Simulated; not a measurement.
## Run report: SrLaCuO4, single-point calculation (part 1 of 2)

- system: SrLaCuO4 (I4mm, 7 atoms in the cell)
- method: DFT PBEsol+U, scalar-relativistic, plane waves, PAW, Ueff = 4 eV on Cu d, spin-polarised

The structure derives from a Materials Project entry. Figures and captions count atoms from 1; the log counts them from 0 in places.

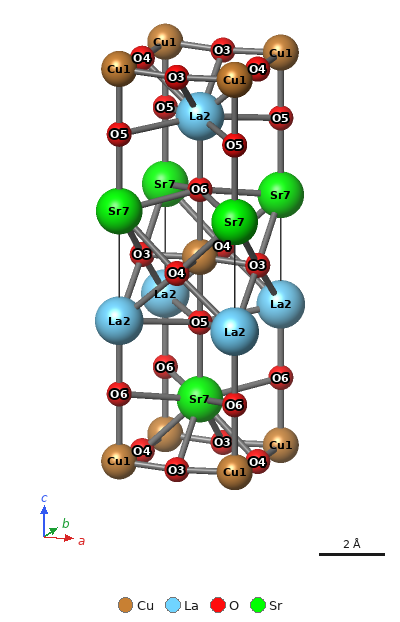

**Figure 1.** The structure as given in the input (ball-and-stick view of the cell 2 times as large as that of the calculation, set on its symmetry axes, seen slightly off an axis; atoms are numbered from 1 in the order of the input). An atom can appear more than once, as a periodic image.

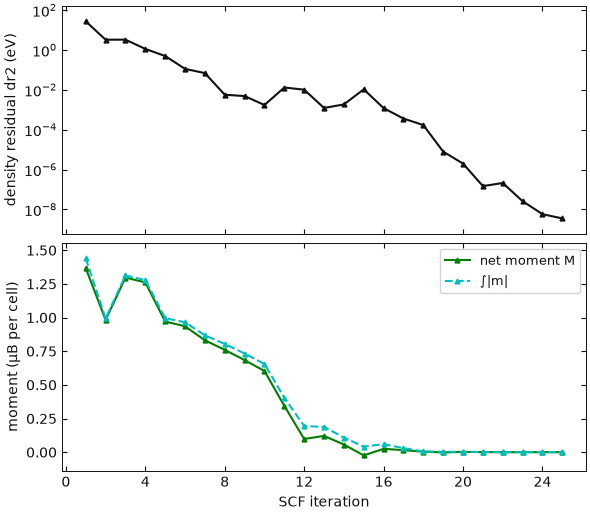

**Figure 2.** Convergence of the self-consistent field: density residual dr2 and magnetic moment against the SCF iteration. The residual falls unevenly and jumps up by a factor of two or more 2 times on the way down. The net moment goes from 1.4 to 0.0 μB per cell, and ∫|m| falls to zero.

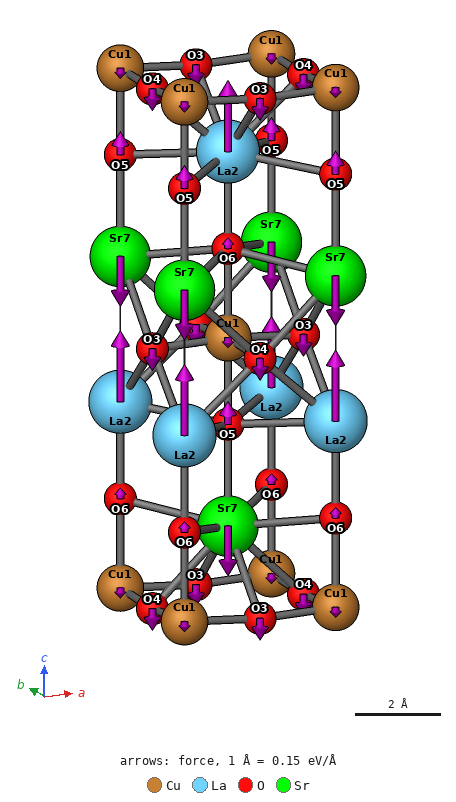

**Figure 3.** Forces on the atoms as pink arrows (ball-and-stick view of the cell 2 times as large as that of the calculation, set on its symmetry axes, seen slightly off an axis; atoms are numbered from 1 in the order of the input). The largest act on La2 (0.26 eV/Å); Sr7 (0.18 eV/Å); O5 (0.09 eV/Å); O3, O4 (0.08 eV/Å). The geometry is not a stationary point of this energy.

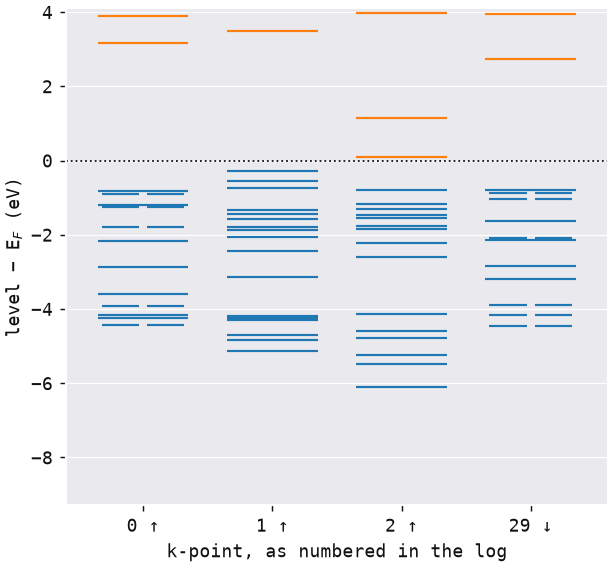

**Figure 4.** Kohn–Sham levels near the Fermi level (dotted) at the few k-points that the log prints; levels within 0.02 eV of each other stand side by side. The system is metallic on the full mesh.

The input and output of the run follow.

## The input
```yaml
crystal:
  lattice:
    - [-1.94134116, 1.94134116, 6.30434391]
    - [1.94134116, -1.94134116, 6.30434391]
    - [1.94134116, 1.94134116, -6.30434391]
  atoms:
    - { symbol: Cu, position: [0.001915, 0.001915, 0.0], spin: 2.0 }
    - { symbol: La, position: [0.360233, 0.360233, 0.0] }
    - { symbol: O, position: [0.994443, 0.494443, 0.5] }
    - { symbol: O, position: [0.494443, 0.994443, 0.5] }
    - { symbol: O, position: [0.835497, 0.835497, 0.0] }
    - { symbol: O, position: [0.173851, 0.173851, 0.0] }
    - { symbol: Sr, position: [0.639618, 0.639618, 0.0] }
basis:
  ecutwfc: 420
kpoints:
  mp_grid: { grid: [6, 6, 6] }
hamiltonian:
  xc: pbesol
  hubbard: { sites: [{ species: Cu, l: d, u_eff: 4.0 }] }
scf:
  occupations: { method: gaussian, width: 0.1 }
  lower_state_search: "off"
output:
  forces: true
  stress: true
  eigenvalues: true
  populations: true
magnetization:
  spin_polarized: true
```

Command:
```bash
dft run input.yaml --threads 8 --pin off --max-ram 14336MiB --backend cpu --events-out ev --progress --plain --runs-dir out
```

## What the program printed
```
basis.fft_grid_basis auto: the FFT boxes are laid along the combinations [[1, 0, 1], [0, 1, 1], [0, 0, 1]] of the cell's own vectors, 3.883, 3.883 and 6.876 Å long. The dense box has 27×27×48 points. Along the cell's own vectors, as sized, it would have 48×48×48, 3.16 times as many. Of the 8 symmetry operations that the crystal satisfies within crystal.symmetry.tolerance (time reversal apart; of a slab, those that keep its plane) the dense box along the cell's own vectors carries 8, and the one as laid loses 6 of those. basis.fft_grid_basis: typed keeps the cell's own vectors: state it where this run's energies or levels are differenced outside the engine with another run's, or held beside a run that keeps those vectors.
Cu: projections on atomic orbitals take those of the free atom [Ne] 3s2 3p6 3d10 4s1, of charge +0.00 (hamiltonian.pseudopotentials.projection_atoms); the dataset's partial waves leave at most 2.0e-6 of an orbital's norm unspanned inside its sphere
La: projections on atomic orbitals take those of the free atom [Kr 4d10] 4f0 5s2 5p6 5d1 6s2, of charge +0.00 (hamiltonian.pseudopotentials.projection_atoms); the dataset's partial waves leave at most 1.9e-5 of an orbital's norm unspanned inside its sphere
O: projections on atomic orbitals take those of the free atom [He] 2s2 2p4, of charge +0.00 (hamiltonian.pseudopotentials.projection_atoms); the dataset's partial waves leave at most 1.9e-8 of an orbital's norm unspanned inside its sphere
Sr: projections on atomic orbitals take those of the free atom [Ar 3d10] 4s2 4p6 5s2, of charge +0.00 (hamiltonian.pseudopotentials.projection_atoms); the dataset's partial waves leave at most 2.8e-6 of an orbital's norm unspanned inside its sphere
Engine: dft, aarch64-unknown-linux-gnu
Pseudopotentials: kind: paw
Pseudopotential: Cu, paw, valence charge 19, recommended cutoff 420 eV (normal), Cu.paw
Pseudopotential: La, paw, valence charge 11, recommended cutoff 420 eV (normal), La.paw
Pseudopotential: O, paw, valence charge 6, recommended cutoff 420 eV (normal), O.paw
Pseudopotential: Sr, paw, valence charge 10, recommended cutoff 420 eV (normal), Sr.paw
Functional definition: PBEsol
  exchange = pbesol_x
  correlation = pbesol_c
Crystal: 7 atoms, lattice volume = 95.039 Å³
Basis set: ecut = 420 eV, 1905 PW (Γ), FFT grids on a1+a3, a2+a3, a3, exchange–correlation on 54×54×96 points (8 copies of the dense FFT grid, shifted against one another)
Bands: 40, of which v1, the nominal top of the filled ones, is band 32 counted from 1 (31 counted from 0)
Symmetry: 8 space group operations
Space group: I4mm (ITA 107), of the structure as read, at distance tolerance 4.6e-5 Å
Magnetic group: BNS 107.227 (UNI 887), of the structure as read, at distance tolerance 4.6e-5 Å
k-points: 30 of 216 (time reversal used)
Non-local potential: Cu, projectors of the file, l = 0: 3, l = 1: 2, l = 2: 3, l = 3: 1
Non-local potential: La, projectors of the file, l = 0: 3, l = 1: 2, l = 2: 2, l = 3: 3
Non-local potential: O, projectors of the file, l = 0: 2, l = 1: 2, l = 2: 1
Non-local potential: Sr, projectors of the file, l = 0: 3, l = 1: 2, l = 2: 2
PAW form: soft (Blöchl's): semilocal exchange-correlation on the pseudo side does not see the compensation charge
PAW frozen core: Cu, regenerated for the run's functional, and the local potential with it (the file was generated under x = pbe(κ = 0.804, μ = 0.2195149727645171), c = pbe(β = 0.06672455060314922))
PAW frozen core: La, regenerated for the run's functional, and the local potential with it (the file was generated under x = pbe(κ = 0.804, μ = 0.2195149727645171), c = pbe(β = 0.06672455060314922))
PAW frozen core: O, regenerated for the run's functional, and the local potential with it (the file was generated under x = pbe(κ = 0.804, μ = 0.2195149727645171), c = pbe(β = 0.06672455060314922))
PAW frozen core: Sr, regenerated for the run's functional, and the local potential with it (the file was generated under x = pbe(κ = 0.804, μ = 0.2195149727645171), c = pbe(β = 0.06672455060314922))
PAW one-centre angular grid: Cu, 590 points (default); XC on 64 Gauss nodes
PAW one-centre angular grid: La, 590 points (default); XC on 64 Gauss nodes
PAW one-centre angular grid: O, 110 points (default); XC on 64 Gauss nodes
PAW one-centre angular grid: Sr, 110 points (default); XC on 64 Gauss nodes
Initial density: superposition of atomic densities (chi_scale 0.1, normalization cell, long waves kept (reshape's long-wave potential 0.09 eV rms))
Starting moments: Σ|m| = 2 μB on 1 of 7 sites
Initial wavefunctions: pseudopotential atomic-orbital guess
Functional: x = pbesol(κ = 0.804, μ = 0.12345679012345678), c = pbesol(β = 0.046)
```

The PBEsol+U single point behind this (7 atoms in its input) took 17 s (wall time) on 8 threads of Arm Neoverse N1, with a peak memory of 0.73 GiB. The host was shared with other jobs. The program was a development build.
